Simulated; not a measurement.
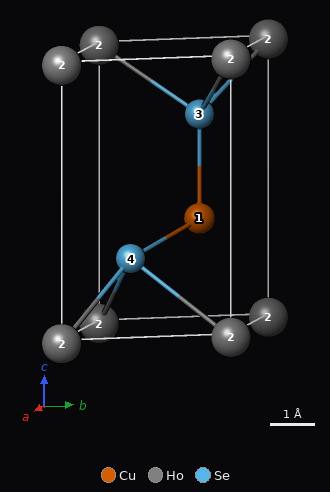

Figure 1. The input geometry (ball-and-stick view of the cell of the calculation, seen slightly off an axis; atoms are numbered from 1 in the order of the input).

**Run report: HoCuSe2, single-point calculation**

System: HoCuSe2 (P3m1, 4 atoms in the cell).
Method: DFT PBEsol, scalar-relativistic, plane waves, PAW, no spin polarisation.

The structure derives from a Materials Project entry. It belongs to a series of runs on one base structure; here: constrained RPA, f model. Figures and captions count atoms from 1; the log counts them from 0 in places.

Log:
```
Ho: projections on atomic orbitals take those of the free atom [Kr 4d10] 4f11 5s2 5p6 5d0 6s2, of charge +0.00 (hamiltonian.pseudopotentials.projection_atoms); the dataset's partial waves leave at most 4.5e-4 of an orbital's norm unspanned inside its sphere
scf.n_extra_bands = 26 over 36 filled bands (N_el = 72.0): the run solves 62 bands
Engine: dft, aarch64-unknown-linux-gnu
Pseudopotentials: kind: paw
Pseudopotential: Cu, paw, valence charge 19, recommended cutoff 420 eV (normal), Cu.paw
Pseudopotential: Ho, paw, valence charge 21, recommended cutoff 420 eV (normal), Ho.paw
Pseudopotential: Se, paw, valence charge 16, recommended cutoff 420 eV (normal), Se.paw
Functional definition: PBEsol
  exchange = pbesol_x
  correlation = pbesol_c
Crystal: 4 atoms, lattice volume = 91.352 Å³
Basis set: ecut = 420 eV, 1785 PW (Γ)
Bands: 62, of which v1, the nominal top of the filled ones, is band 36 counted from 1 (35 counted from 0)
Symmetry: 6 space group operations
Space group: P3m1 (ITA 156), of the structure as read, at distance tolerance 4.5e-5 Å
k-points: 8 of 32 (time reversal used)
Non-local potential: Cu, projectors of the file, l = 0: 3, l = 1: 2, l = 2: 3, l = 3: 1
Non-local potential: Ho, projectors of the file, l = 0: 3, l = 1: 2, l = 2: 2, l = 3: 3
Non-local potential: Se, projectors of the file, l = 0: 2, l = 1: 2, l = 2: 3, l = 3: 1
PAW form: soft (Blöchl's): semilocal exchange-correlation on the pseudo side does not see the compensation charge
PAW frozen core: Cu, regenerated for the run's functional, and the local potential with it (the file was generated under x = pbe(κ = 0.804, μ = 0.2195149727645171), c = pbe(β = 0.06672455060314922))
PAW frozen core: Ho, regenerated for the run's functional, and the local potential with it (the file was generated under x = pbe(κ = 0.804, μ = 0.2195149727645171), c = pbe(β = 0.06672455060314922))
PAW frozen core: Se, regenerated for the run's functional, and the local potential with it (the file was generated under x = pbe(κ = 0.804, μ = 0.2195149727645171), c = pbe(β = 0.06672455060314922))
PAW one-centre angular grid: Cu, 590 points (default); XC on 64 Gauss nodes
PAW one-centre angular grid: Ho, 590 points (default); XC on 64 Gauss nodes
PAW one-centre angular grid: Se, 590 points (default); XC on 64 Gauss nodes
Initial density: superposition of atomic densities (neutral atoms: chi_scale 0, normalization atom), corrected by the library's trained network
Initial wavefunctions: pseudopotential atomic-orbital guess
Functional: x = pbesol(κ = 0.804, μ = 0.12345679012345678), c = pbesol(β = 0.046)
SCF iter   1: F=—  HF=-28647.042316 eV  |F-HF|=—  |Δ(HF+E_count)|=         —  Δρ=2.30e-2  dr2=5.27e-1  ethr=1.77e-3  ⟨swp⟩=5.1  Hψ=2102  notcnv=0  defer=84
preconditioner: auto → LDOS  [metal: Δε(μ)=0.005 eV  Ē_g=15.615 eV  σ=0.050 eV  W_gap=0.06  n_scr=22 (ndim 8)  ℏωp=25.2 eV  f_vac=0.095  D(μ)=41.53/eV (n_scr^D=1116)  β→1.0]
SCF iter   2: F=—  HF=-28647.049213 eV  |F-HF|=—  |Δ(HF+E_count)|=   6.90e-3  Δρ=2.03e-2  dr2=1.57e-1  ethr=7.32e-4  ⟨swp⟩=2.0  Hψ=668  notcnv=0  defer=147
SCF iter   3: F=—  HF=-28647.169611 eV  |F-HF|=—  |Δ(HF+E_count)|=   1.20e-1  Δρ=6.48e-2  dr2=1.06e0  ethr=2.18e-4  ⟨swp⟩=2.0  Hψ=492  notcnv=0  defer=147  recentre
SCF iter   4: F=—  HF=-28647.052026 eV  |F-HF|=—  |Δ(HF+E_count)|=   1.18e-1  Δρ=2.89e-2  dr2=2.18e-1  ethr=2.18e-4  ⟨swp⟩=2.0  Hψ=541  notcnv=0  defer=147
SCF iter   5: F=—  HF=-28647.019841 eV  |F-HF|=—  |Δ(HF+E_count)|=   3.22e-2  Δρ=7.10e-3  dr2=4.29e-2  ethr=2.18e-4  ⟨swp⟩=1.8  Hψ=363  notcnv=0  defer=147
SCF iter   6: F=—  HF=-28647.017974 eV  |F-HF|=—  |Δ(HF+E_count)|=   1.87e-3  Δρ=6.29e-3  dr2=3.35e-2  ethr=5.96e-5  ⟨swp⟩=1.1  Hψ=404  notcnv=0  defer=147
SCF iter   7: F=—  HF=-28647.016992 eV  |F-HF|=—  |Δ(HF+E_count)|=   9.82e-4  Δρ=4.04e-3  dr2=5.14e-3  ethr=4.66e-5  ⟨swp⟩=1.4  Hψ=354  notcnv=0  defer=147
SCF iter   8: F=—  HF=-28647.017349 eV  |F-HF|=—  |Δ(HF+E_count)|=   3.57e-4  Δρ=5.76e-3  dr2=8.97e-3  ethr=7.13e-6  ⟨swp⟩=1.4  Hψ=452  notcnv=0  defer=147
SCF iter   9: F=—  HF=-28647.016531 eV  |F-HF|=—  |Δ(HF+E_count)|=   8.19e-4  Δρ=1.19e-3  dr2=5.62e-4  ethr=7.13e-6  ⟨swp⟩=1.0  Hψ=349  notcnv=0  defer=147
SCF iter  10: F=—  HF=-28647.016494 eV  |F-HF|=—  |Δ(HF+E_count)|=   3.68e-5  Δρ=3.50e-4  dr2=9.74e-5  ethr=7.81e-7  ⟨swp⟩=1.1  Hψ=378  notcnv=0  defer=147
SCF iter  11: F=—  HF=-28647.016492 eV  |F-HF|=—  |Δ(HF+E_count)|=   1.56e-6  Δρ=4.26e-4  dr2=5.23e-5  ethr=1.35e-7  ⟨swp⟩=1.6  Hψ=356  notcnv=0  defer=147
SCF iter  12: F=—  HF=-28647.016488 eV  |F-HF|=—  |Δ(HF+E_count)|=   4.33e-6  Δρ=1.95e-4  dr2=2.69e-5  ethr=7.27e-8  ⟨swp⟩=1.0  Hψ=349  notcnv=0  defer=147
SCF iter  13: F=—  HF=-28647.016486 eV  |F-HF|=—  |Δ(HF+E_count)|=   1.89e-6  Δρ=6.16e-5  dr2=3.31e-6  ethr=3.74e-8  ⟨swp⟩=1.1  Hψ=350  notcnv=0  defer=147
SCF iter  14: F=—  HF=-28647.016486 eV  |F-HF|=—  |Δ(HF+E_count)|=   9.67e-8  Δρ=2.69e-5  dr2=5.90e-7  ethr=4.60e-9  ⟨swp⟩=1.4  Hψ=353  notcnv=0  defer=147
SCF iter  15: F=—  HF=-28647.016486 eV  |F-HF|=—  |Δ(HF+E_count)|=   4.53e-8  Δρ=1.68e-5  dr2=1.14e-7  ethr=8.20e-10  ⟨swp⟩=1.5  Hψ=358  notcnv=0  defer=147
SCF iter  16: F=-28647.016486 eV  HF=-28647.016486 eV  |F-HF|=6.86e-8  |Δ(HF+E_count)|=   3.77e-9  Δρ=8.13e-6  dr2=5.31e-8  ethr=1.39e-10  ⟨swp⟩=10.6  Hψ=2453  notcnv=0
SCF 1 converged in 16 iterations: F = -28647.016486 eV  dr2 = 5.31e-8
  greatest PAW one-centre occupation: 1.000 electrons in one spin orbital (limit 2), on the Cu atom at site 0 (counted from 0), in its partial waves of l = 0
```

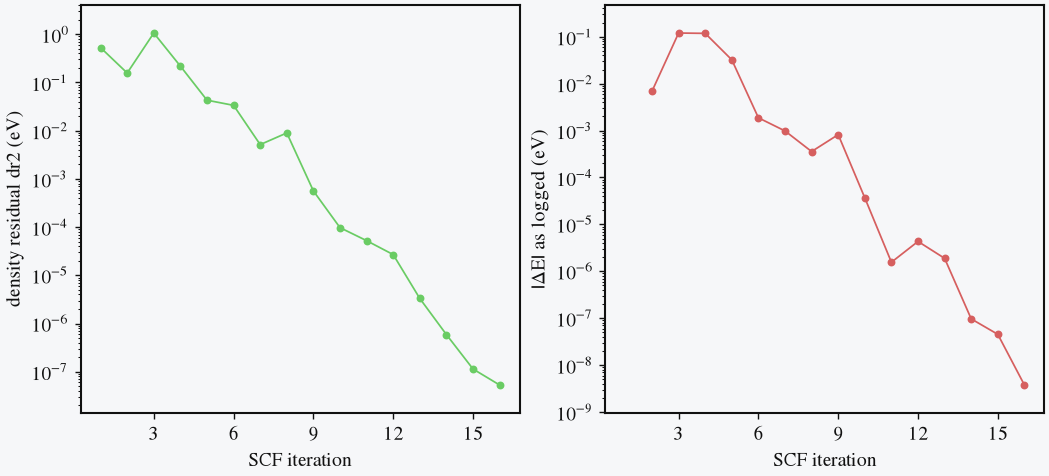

Figure 2. Convergence of the self-consistent field: density residual dr2 and size of the energy change against the SCF iteration. The residual comes down, with one marked jump up, by a factor of about 7, at step 3.

```
NSCF: frozen V_eff on 8 k-points
NSCF: frozen V_eff on 32 k-points
cRPA screening: q 1/32
cRPA screening: q 2/32
cRPA screening: q 3/32
cRPA screening: q 9/32 (q-point 4)
cRPA screening: q 15/32 (q-point 5)
cRPA screening: q 18/32 (q-point 6)
cRPA screening: q 21/32 (q-point 11)
cRPA screening: q 27/32 (q-point 12)
SCF converged after 16 iterations
Free energy (F): -28647.016486 eV
Harris-Foulkes:  -28647.016486 eV  (|F-HF|=6.86e-8)
Internal energy: -28646.957798 eV  (E = F + TS)
E sigma→0 (E₀):  -28646.987142 eV
Entropy (-TS):   -0.058688 eV (-14.672 meV/atom)
Fermi energy:    10.177576 eV
--- Per-component energies (eV) ---
  E_band       = -1180.439412
  E_kinetic    = 908.783566
  E_local      = -14138.401699  (includes V_loc(G=0)·N_el)
  E_nonlocal   = -145.469410
  E_hartree    = 6487.088205
  E_xc         = -487.796279
  E_vxc        = -533.009113  (∫ρ·V_xc dr)
  E_paw        = -12266.593946  (= ΣΔE_a)
  E_vpaw       = -246.525497  (= ΣTr[D̂ρ^β])
  E_aug_tail   = -0.000886  (compensation charges beyond the density's cutoff)
  E_ewald      = -9007.681542
  E_core_change = 3.114194  (= ΣΔE_core)
  E_smearing   = -0.058688  (= −TS)
  E_closure    = 0.000000  (closes the sum)
  Σ components = -28647.016486   (vs F -28647.016486, Δ=0.00e0)
--- Band table (eV; the first three rows and the last of 8) ---
  k-point 0: bands = ["-101.6151", "-59.1588", "-59.1588", "-59.1585", "-37.5379", "-37.5379", "-37.4981", "-37.4981", "-37.4836", "-36.6077", "-36.5949", "-36.5949", "-36.5589", "-36.5589", "-35.9983", "-11.3946", "-11.2309", "-11.2309", "-3.4083", "-1.8736", "5.2805", "6.3028", "6.3028", "7.1830", "7.7211", "7.7211", "8.6843", "8.6843", "9.5970", "9.7044", "9.7044", "10.1097", "10.1097", "10.1113", "10.1448", "10.8224", "10.8272", "10.8272", "11.7290", "13.4426", "13.6117", "13.6117", "14.5103", "14.8829", "14.8829", "17.6298", "17.6298", "19.1803", "20.7211", "21.4384", "22.1493", "22.1493", "22.9162", "22.9162", "23.0112", "23.9656", "24.4012", "24.4012", "27.0424", "27.0424", "27.0566", "29.6587"]
  k-point 1: bands = ["-101.6151", "-59.1588", "-59.1588", "-59.1585", "-37.5379", "-37.5379", "-37.4981", "-37.4981", "-37.4836", "-36.6077", "-36.5949", "-36.5949", "-36.5589", "-36.5589", "-35.9983", "-11.3966", "-11.2309", "-11.2309", "-3.2475", "-2.1134", "5.9664", "6.2931", "6.2931", "6.8007", "7.7071", "7.7071", "8.9321", "8.9321", "9.0483", "9.5728", "9.5728", "10.0844", "10.1123", "10.1123", "10.1448", "10.1895", "10.5125", "10.5125", "12.1941", "13.4395", "13.4395", "14.4826", "15.8307", "16.0862", "16.0862", "17.0067", "17.4117", "17.4117", "18.9745", "20.6799", "20.6799", "20.9273", "21.8793", "21.8793", "25.0351", "26.5636", "26.6867", "26.6867", "27.8697", "27.8697", "28.3221", "28.6142"]
  k-point 2: bands = ["-101.6151", "-59.1589", "-59.1588", "-59.1585", "-37.5380", "-37.5378", "-37.4983", "-37.4981", "-37.4836", "-36.6076", "-36.5959", "-36.5949", "-36.5594", "-36.5588", "-35.9932", "-11.3647", "-11.3449", "-11.2540", "-3.0785", "-1.8492", "5.5470", "6.0039", "6.3785", "7.1074", "7.5177", "7.7082", "8.0128", "8.6711", "8.6894", "9.4027", "9.4142", "10.0840", "10.0950", "10.1191", "10.1437", "10.1449", "10.3230", "10.3626", "12.4173", "13.5880", "14.6048", "14.9881", "15.5927", "15.9276", "16.4453", "17.5296", "18.2684", "19.1497", "19.6888", "20.2793", "20.6058", "21.6484", "22.8250", "22.9937", "24.5859", "25.0070", "25.6110", "26.4784", "27.3717", "27.5306", "28.0279", "29.1095"]
  k-point 7: bands = ["-101.6151", "-59.1589", "-59.1589", "-59.1585", "-37.5380", "-37.5378", "-37.4984", "-37.4982", "-37.4835", "-36.6076", "-36.5969", "-36.5950", "-36.5597", "-36.5587", "-35.9881", "-11.4182", "-11.3323", "-11.3161", "-2.7698", "-1.7486", "4.9233", "6.0294", "6.5275", "6.8577", "7.5862", "7.8072", "7.8641", "8.2395", "8.7164", "8.8608", "9.1681", "10.0482", "10.0563", "10.0732", "10.1335", "10.1530", "10.1616", "10.2004", "13.0906", "13.8226", "14.8865", "15.4486", "15.7461", "16.1158", "17.1307", "17.6736", "18.2137", "19.1694", "19.5144", "20.8100", "21.7792", "22.4027", "23.1514", "23.8900", "24.5492", "25.0309", "26.2097", "26.8446", "27.4525", "28.0280", "28.3532", "28.5521"]
--- cRPA (band scheme, projected local orbitals): target bands 32..38 (1-based), 7 Wannier function(s), 4×4×2 mesh, 254 bands' worth read of 259 solved, ecut_chi 120.0 eV, v(q+G=0) probe_charge, pair densities all_electron ---
  χ-basis size per q: N_G = 268..287
  window electrons = 10.0000, filled by tetrahedron_uncorrected; constrained ε̄⁻¹(q = 0, 0) head = 0.064542; min gauge Gram eig = 0.3529
  Kanamori averages over each shell's own Wannier functions (sites counted from 0, functions from 1):
    Site 1, 4F, 7 of 7 f orbitals (Wannier functions 1, 2, 3, 4, 5, 6, 7; wannier90's mr 1, 2, 3, 4, 5, 6, 7):
      screened: U = 3.4622 eV, U' = 2.1940 eV, J = 0.5846 eV
      screened f-shell averages: U_bar = F0 = 2.3752 eV, J_bar = 0.7658 eV
      screened, to within: U = 7.3e-2 eV, U' = 7.2e-2 eV, J = 9.1e-3 eV
      screened f-shell averages, to within: U_bar = 5.6e-2 eV, J_bar = 1.2e-2 eV
      bare: V = 29.4870 eV, V' = 27.7429 eV, J = 0.7888 eV
      bare f-shell averages: V_bar = F0 = 27.9921 eV, J_bar = 1.0379 eV
  Hermiticity witness max|P − P†| over intra, direct and exchange elements: 2.49e-14 eV (screened), 7.11e-15 eV (bare)
  Reality witness max|Im| over intra, direct and exchange elements: 8.46e-11 eV (screened), 5.08e-13 eV (bare)
```

File populations.tsv:
```
format = "dft-crpa/5"
scheme = "band"
gauge = "projected_orbitals"
pair_densities = "all_electron"
projection_atoms = { Ho = "[Kr 4d10] 4f11 5s2 5p6 5d0 6s2" }
channels = "unpolarised"
target_bands = [32, 38] # 1-based inclusive; [v5, c2]
n_wann = 7
kmesh = [4, 4, 2]
coulomb_singularity = "probe_charge" # how the value at q + G = 0 is made
n_bands = 254 # of the sum over states
n_bands_solved = 259 # n_bands and the guard bands above it
multiplets_cut = [] # where n_bands ends inside a multiplet, whose members the sum reads at an even weight
ecut_chi_ev = 120.0 # of the sum over states
n_g_chi_min = 268 # of the sum over states
n_g_chi_max = 287 # of the sum over states
occupation_method = "tetrahedron_uncorrected" # the fill of the pass's bands
window_electrons = 10.000000000000028
eps_inv_head = 0.06454163305034845 # over all bands where the run has bounds, under no bound itself
head_ev = 0.18175768271733925 # what the value at q + G = 0 adds to the screened u_ev, u_prime_ev and u_bar_ev
gauge_min_gram_eig = 0.35285635559340517
accuracy = "low"
bounded_pairs = "on_site"
relative_bound_asked = 0.05 # of a bounded pair's interaction with itself less a negative term about q + G = 0
relative_bound = 0.0363684088478264 # the widest that a transfer ended at; inf where a lower bound tells none
atom_cut_share = 0.01866977250012037 # the most of relative_bound that the cut of the atoms' weakest response takes off q + G = 0
n_iterations_per_q = [3, 3, 3, 3, 2, 2, 3, 3, 3, 3, 2, 2, 2, 2, 3, 3, 2, 2, 2, 2, 2, 2, 2, 2, 3, 3, 3, 3, 2, 2, 2, 2] # Sternheimer iterations of each transfer, or of the one that it is turned from
solved_q = [0, 1, 2, 3, 4, 5, 10, 11] # counted from 0 in that order: the transfers that were solved themselves
n_responses = 188 # of points of the mesh and spins, over the transfers in solved_q
omitted_band_gap_ev = 90.31537009059322 # the levels above the bands read over the highest of their spin channel that holds electrons, at the least
largest_band_residual_ev = 1.5066275800431553e-5
dielectric_floor = 0.9473604939955924 # under the dielectric matrices' eigenvalues off q + G = 0

[[shells]]
site = 1 # counted from 0, as a deck's `site` is
l = "f"
label = "4F" # of the pseudo-atomic shell
wannier_functions = [1, 2, 3, 4, 5, 6, 7] # counted from 1, as the tensor files' indices are
mr = [1, 2, 3, 4, 5, 6, 7] # each function's real harmonic by wannier90's number, 1 to 2l+1, in the order of wannier_functions

[shells.screened]
u_ev = 3.462179441939575
u_prime_ev = 2.1939836063634286
j_ev = 0.5845815406686239
u_bar_ev = 2.375154440017164
j_bar_ev = 0.7657523743223591

[shells.screened_half_width]
u_ev = 0.07241842130331907
u_prime_ev = 0.0718265480013484
j_ev = 0.009012711305570551
u_bar_ev = 0.055892323097140685
j_bar_ev = 0.011767061006600282

[shells.bare]
v_ev = 29.486964225577804
v_prime_ev = 27.742931694277527
j_ev = 0.7887823231030844
v_bar_ev = 27.992079198748996
j_bar_ev = 1.0379298275745525
```

This output came from the following input.

Input:
```yaml
crystal:
  lattice:
    - [4.0604405423, 0.0, 0.0]
    - [-2.0302202711, 3.5164446602, 0.0]
    - [0.0, 0.0, 6.3979260462]
  atoms:
    - { symbol: Cu, position: [0.3333333333, 0.6666666667, 0.373822518] }
    - { symbol: Ho, position: [0.0, 0.0, 0.987209117] }
    - { symbol: Se, position: [0.3333333333, 0.6666666667, 0.7493855852] }
    - { symbol: Se, position: [0.6666666667, 0.3333333333, 0.2615827797] }
basis:
  ecutwfc: 420
  ecutrho_ratio: 4
kpoints:
  mp_grid: { grid: [4, 4, 2] }
hamiltonian:
  xc: pbesol
scf:
  occupations: { method: gaussian, width: 0.05 }
  n_extra_bands: 26
output:
  eigenvalues: true
  crpa:
    accuracy: low
    n_empty_bands: 218
    ecut_chi: 120.0
    kmesh: [4, 4, 2]
    target_bands: [v5, c2]
    projections: [{ species: Ho, l: f }]
```

Run as:
```bash
dft run input.yaml --threads 4 --pin off --max-ram 6144MiB --backend cpu --events-out ev --progress --plain --runs-dir out
```

Summary:

```json
{"quantity": "outcome", "value": "converged"}
{"quantity": "space group (tolerance 0.01 Å)", "value": "P3m1 (156)"}
{"quantity": "electrons treated", "value": "72"}
{"quantity": "free energy", "value": "−28647.0165 eV"}
{"quantity": "Fermi energy", "value": "10.178 eV"}
{"quantity": "gap on the k-point mesh", "value": "none (metallic)"}
{"quantity": "hardware", "value": "4 threads of Arm Neoverse V1, 24 GiB of memory available, shared host"}
{"quantity": "wall time", "value": "4.4 min (CPU time 17 min)"}
{"quantity": "peak memory", "value": "1.3 GiB"}
```

Notes:

The f shell of Ho is treated without spin polarisation, U or a localised state, so a metallic result may be an artefact of the set-up. The k-point mesh is coarse for a cell of this size, so the results may not be converged.
